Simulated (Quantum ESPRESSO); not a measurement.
**Single-point calculation of WN$_{2}$**

System: WN$_{2}$ (R-3m, 3 atoms in the cell).
Method: Kohn-Sham DFT of a periodic cell, LDA, JTH 2.0 LDA, no spin polarisation (Quantum ESPRESSO 7.5).

The structure derives from an entry of the Crystallography Open Database.

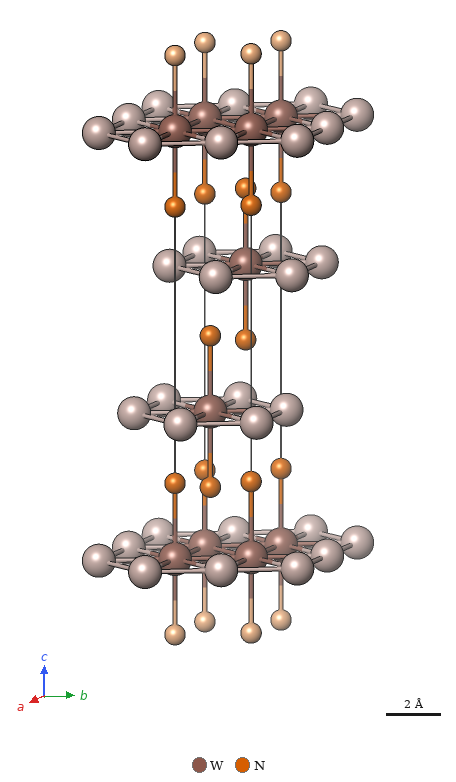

Fig. 1: The input geometry (ball-and-stick view of the cell 3 times as large as that of the calculation, set on its symmetry axes, seen slightly off an axis; neighbours outside the cell are drawn fainter).

**Results in brief**

| quantity | value |
| --- | --- |
| outcome | converged |
| space group (tolerance 0.01 Å) | R-3m (166) |
| electrons treated | 24 |
| free energy | −10826.6061 eV |
| Fermi energy | 11.141 eV |
| gap on the k-point mesh | none (metallic) |
| pressure | −32.97 GPa |
| largest force (length of the vector) | 0.292 eV/Å |
| hardware | 1 thread of Arm Neoverse V2, 24 GiB of memory available, shared host |
| wall time | 5.7 min |
| peak memory | 0.21 GiB |

Spin–orbit coupling is left out, which matters for W. The cell is under a tension of 33 GPa at this level, so it is not at its volume of zero pressure.

**Input file**
```
&CONTROL
  calculation = 'scf'
  prefix = 'pwscf'
  outdir = './tmp'
  pseudo_dir = './pseudo'
  tprnfor = .true.
  tstress = .true.
  disk_io = 'nowf'
/
&SYSTEM
  ibrav = 0
  nat = 3
  ntyp = 2
  ecutwfc = 40
  ecutrho = 240
  nbnd = 19
  occupations = 'smearing'
  smearing = 'mv'
  degauss = 0.00999582
/
&ELECTRONS
  conv_thr = 6d-10
  electron_maxstep = 120
  mixing_beta = 0.5
/
ATOMIC_SPECIES
W    183.8400 W.LDA_PW-JTH.UPF
N     14.0070 N.LDA_PW-JTH.UPF
CELL_PARAMETERS angstrom
   1.4450000000    0.8342711390    5.4666666667
  -1.4450000000    0.8342711390    5.4666666667
   0.0000000000   -1.6685422780    5.4666666667
ATOMIC_POSITIONS crystal
W      0.0000000000    0.0000000000    0.0000000000
N      0.8230000000    0.8230000000    0.8230000000
N      0.1770000000    0.1770000000    0.1770000000
K_POINTS automatic
15 15 15 0 0 0
```

Run as:
```bash
OMP_NUM_THREADS=1 pw.x -in pw.in > pw.out
```

**Log**
```
This program is part of the open-source Quantum ESPRESSO suite
     for quantum simulation of materials; please cite
         "P. Giannozzi et al., J. Phys.:Condens. Matter 21 395502 (2009);
         "P. Giannozzi et al., J. Phys.:Condens. Matter 29 465901 (2017);
         "P. Giannozzi et al., J. Chem. Phys. 152 154105 (2020);
          URL
     in publications or presentations arising from this work. More details at

     file W.LDA_PW-JTH.UPF: wavefunction(s)  5S 6S 5P 6P 5D 0D renormalized
     file N.LDA_PW-JTH.UPF: wavefunction(s)  0S 0P renormalized
     Message from routine setup:
     using ibrav=0 with symmetry is DISCOURAGED, use correct ibrav instead

     G-vector sticks info
     --------------------
     sticks:   dense  smooth     PW     G-vecs:    dense   smooth      PW
     Sum        1095     717    255                16821     9017    1963

     Using Slab Decomposition

     bravais-lattice index     =            0
     lattice parameter (alat)  =      10.8010  a.u.
     unit-cell volume          =     266.8367 (a.u.)^3
     number of atoms/cell      =            3
     number of atomic types    =            2
     number of electrons       =        24.00
     number of Kohn-Sham states=           19
     kinetic-energy cutoff     =      40.0000  Ry
     charge density cutoff     =     240.0000  Ry
     scf convergence threshold =      6.0E-10
     mixing beta               =       0.5000
     number of iterations used =            8  plain     mixing
     Exchange-correlation= SLA PW NOGX NOGC
                           (   1   4   0   0   0   0   0)

     celldm(1)=  10.800984  celldm(2)=   0.000000  celldm(3)=   0.000000
     celldm(4)=   0.000000  celldm(5)=   0.000000  celldm(6)=   0.000000

     crystal axes: (cart. coord. in units of alat)
               a(1) = (   0.252815   0.145963   0.956441 )
               a(2) = (  -0.252815   0.145963   0.956441 )
               a(3) = (   0.000000  -0.291926   0.956441 )

     reciprocal axes: (cart. coord. in units 2 pi/alat)
               b(1) = (  1.977728  1.141842  0.348514 )
               b(2) = ( -1.977728  1.141842  0.348514 )
               b(3) = (  0.000000 -2.283684  0.348514 )

     PseudoPot. # 1 for W  read from file:
     W.LDA_PW-JTH.UPF
     Pseudo is Projector augmented-wave + core cor, Zval = 14.0
     Generated using ATOMPAW code
     Shape of augmentation charge: BESSEL
     Using radial grid of 1121 points,  6 beta functions with:
                l(1) =   0
                l(2) =   0
                l(3) =   1
                l(4) =   1
                l(5) =   2
                l(6) =   2
     Q(r) pseudized with 0 coefficients

     PseudoPot. # 2 for N  read from file:
     N.LDA_PW-JTH.UPF
     Pseudo is Projector augmented-wave + core cor, Zval =  5.0
     Generated using ATOMPAW code
     Shape of augmentation charge: SINC**2
     Using radial grid of  933 points,  4 beta functions with:
                l(1) =   0
                l(2) =   0
                l(3) =   1
                l(4) =   1
     Q(r) pseudized with 0 coefficients

     atomic species   valence    mass     pseudopotential
     W                14.00   183.84000     W ( 1.00)
     N                 5.00    14.00700     N ( 1.00)

     12 Sym. Ops., with inversion, found

   Cartesian axes

     site n.     atom                  positions (alat units)
         1        W      tau(   1) = (   0.0000000   0.0000000   0.0000000  )
         2        N      tau(   2) = (  -0.0000000  -0.0000000   2.3614526  )
         3        N      tau(   3) = (  -0.0000000   0.0000000   0.5078701  )

     number of k points=   344  Marzari-Vanderbilt smearing, width (Ry)=  0.0100

     Number of k-points >= 100: set verbosity='high' to print them.

     Dense  grid:    16821 G-vectors     FFT dimensions: (  54,  54,  54)

     Smooth grid:     9017 G-vectors     FFT dimensions: (  45,  45,  45)

     Check: negative core charge=   -0.000023

     Initial potential from superposition of free atoms

     starting charge      23.9995, renormalised to      24.0000
     Starting wfcs are   34 randomized atomic wfcs

     Self-consistent Calculation

     iteration #  1     ecut=    40.00 Ry     beta= 0.50
     Davidson diagonalization with overlap
     ethr =  1.00E-02,  avg # of iterations =  2.1

     Threshold (ethr) on eigenvalues was too large:
     Diagonalizing with lowered threshold

     Davidson diagonalization with overlap
     ethr =  5.91E-04,  avg # of iterations =  1.2

     total energy              =    -795.71927221 Ry
     estimated scf accuracy    <       0.14106364 Ry

     iteration #  2     ecut=    40.00 Ry     beta= 0.50
     Davidson diagonalization with overlap
     ethr =  5.88E-04,  avg # of iterations =  2.0

     total energy              =    -795.68184802 Ry
     estimated scf accuracy    <       0.22876960 Ry

     iteration #  3     ecut=    40.00 Ry     beta= 0.50
     Davidson diagonalization with overlap
     ethr =  5.88E-04,  avg # of iterations =  1.8

     total energy              =    -795.71334199 Ry
     estimated scf accuracy    <       0.42571135 Ry

     iteration #  4     ecut=    40.00 Ry     beta= 0.50
     Davidson diagonalization with overlap
     ethr =  5.88E-04,  avg # of iterations =  1.0

     total energy              =    -795.74070372 Ry
     estimated scf accuracy    <       0.00063448 Ry

     iteration #  5     ecut=    40.00 Ry     beta= 0.50
     Davidson diagonalization with overlap
     ethr =  2.64E-06,  avg # of iterations =  3.2

     total energy              =    -795.74084499 Ry
     estimated scf accuracy    <       0.00049927 Ry

     iteration #  6     ecut=    40.00 Ry     beta= 0.50
     Davidson diagonalization with overlap
     ethr =  2.08E-06,  avg # of iterations =  1.0

     total energy              =    -795.74087367 Ry
     estimated scf accuracy    <       0.00000339 Ry

     iteration #  7     ecut=    40.00 Ry     beta= 0.50
     Davidson diagonalization with overlap
     ethr =  1.41E-08,  avg # of iterations =  2.6

     total energy              =    -795.74087408 Ry
     estimated scf accuracy    <       0.00000183 Ry

     iteration #  8     ecut=    40.00 Ry     beta= 0.50
     Davidson diagonalization with overlap
     ethr =  7.63E-09,  avg # of iterations =  1.0

     total energy              =    -795.74087423 Ry
     estimated scf accuracy    <       0.00000003 Ry

     iteration #  9     ecut=    40.00 Ry     beta= 0.50
     Davidson diagonalization with overlap
     ethr =  1.35E-10,  avg # of iterations =  2.8

     total energy              =    -795.74087423 Ry
     estimated scf accuracy    <          1.7E-09 Ry

     iteration # 10     ecut=    40.00 Ry     beta= 0.50
     Davidson diagonalization with overlap
     ethr =  6.97E-12,  avg # of iterations =  2.1

     total energy              =    -795.74087423 Ry
     estimated scf accuracy    <          9.3E-10 Ry

     iteration # 11     ecut=    40.00 Ry     beta= 0.50
     Davidson diagonalization with overlap
     ethr =  3.86E-12,  avg # of iterations =  1.0

     End of self-consistent calculation

     Number of k-points >= 100: set verbosity='high' to print the bands.

     the Fermi energy is    11.1413 ev

!    total energy              =    -795.74087423 Ry
     total all-electron energy =      -795.740874 Ry
     estimated scf accuracy    <          4.6E-12 Ry
     smearing contrib. (-TS)   =      -0.00026044 Ry
     internal energy E=F+TS    =    -795.74061379 Ry

     The total energy is F=E-TS. E is the sum of the following terms:
     one-electron contribution =     -33.73260065 Ry
     hartree contribution      =      34.00313557 Ry
     xc contribution           =     -38.42969632 Ry
     ewald contribution        =    -138.87454533 Ry
     one-center paw contrib.   =    -618.70690707 Ry

     convergence has been achieved in  11 iterations

     Forces acting on atoms (cartesian axes, Ry/au):

     atom    1 type  1   force =     0.00000000    0.00000000    0.00000000
     atom    2 type  2   force =    -0.00000000    0.00000000   -0.01137048
     atom    3 type  2   force =    -0.00000000   -0.00000000    0.01137048

     Total force =     0.016080     Total SCF correction =     0.000001

     Computing stress (Cartesian axis) and pressure

          total   stress  (Ry/bohr**3)                   (kbar)     P=     -329.69
  -0.00240634  -0.00000000   0.00000000         -353.99       -0.00        0.00
   0.00000000  -0.00240634   0.00000000            0.00     -353.99        0.00
   0.00000000   0.00000000  -0.00191097            0.00        0.00     -281.11

=------------------------------------------------------------------------------=
   JOB DONE.
=------------------------------------------------------------------------------=
```

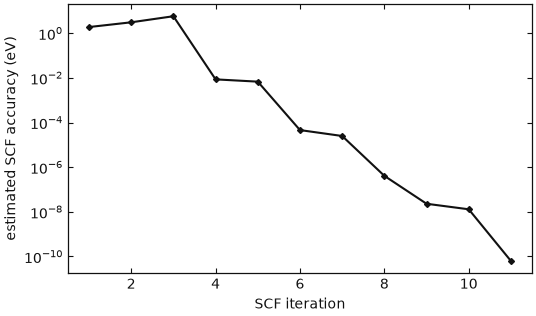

Fig. 2: Convergence of the self-consistent field: estimated SCF accuracy against the iteration. The field takes 11 iterations in all.

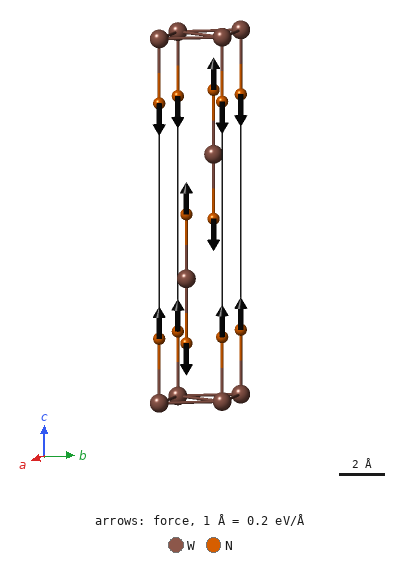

Fig. 3: Forces on the atoms as black arrows (ball-and-stick view of the cell 3 times as large as that of the calculation, set on its symmetry axes, seen slightly off an axis). The largest act on N2, N3 (0.29 eV/Å). Atoms are counted from 1 in the order of the input and aren't labelled in the picture. The geometry is not a stationary point of this energy.
